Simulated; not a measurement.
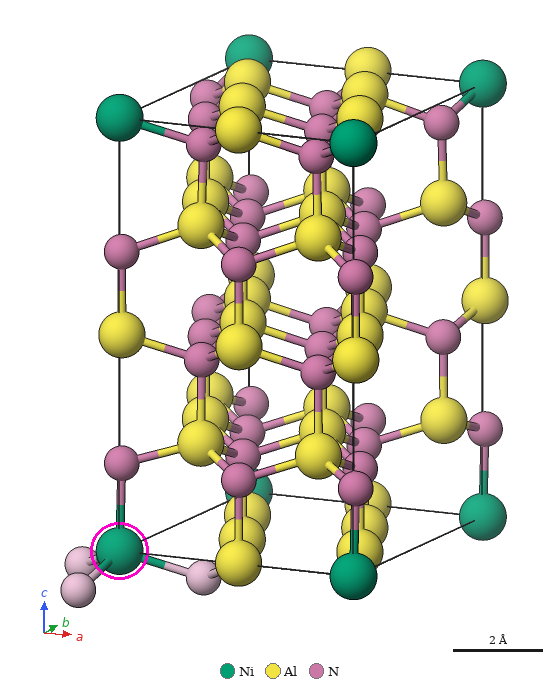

Drawn in the ball-and-stick manner and seen slightly off an axis. Thin lines show the cell (the run's own, in a reduced setting), with boundary atoms drawn in all their periodic places. The neighbours of the ringed atom that lie outside the box are added in fainter colours.

Cell: a = 6.226 Å, b = 8.236 Å, c = 9.962 Å, α = 90.00°, β = 90.00°, γ = 100.89°.

The composition is Al23NiN24.

> What lies around Al?

Four N in a tetrahedral arrangement at about 1.8 to 1.9 Å.

> Give the element and the coordination of the marked atom.

It is the only nickel atom in the cell, bonded to four N in a tetrahedral arrangement at about 2.0 Å.

> What kind of network do the bonds form?

The bonds build a three-dimensional framework.

It derives from a structure as deposited in the Crystallography Open Database, repeated into a supercell with a point defect put in. The atoms were relaxed in a fixed cell with the program, DFT, PBE, plane-wave PAW, scalar-relativistic.

The run behind this (48 atoms in its input) needed 5.4 min (wall time) on 4 threads of Intel Xeon 6975P-C (Granite Rapids), with a peak memory of 3.1 GiB. The host was shared with other jobs. The program was a development build.
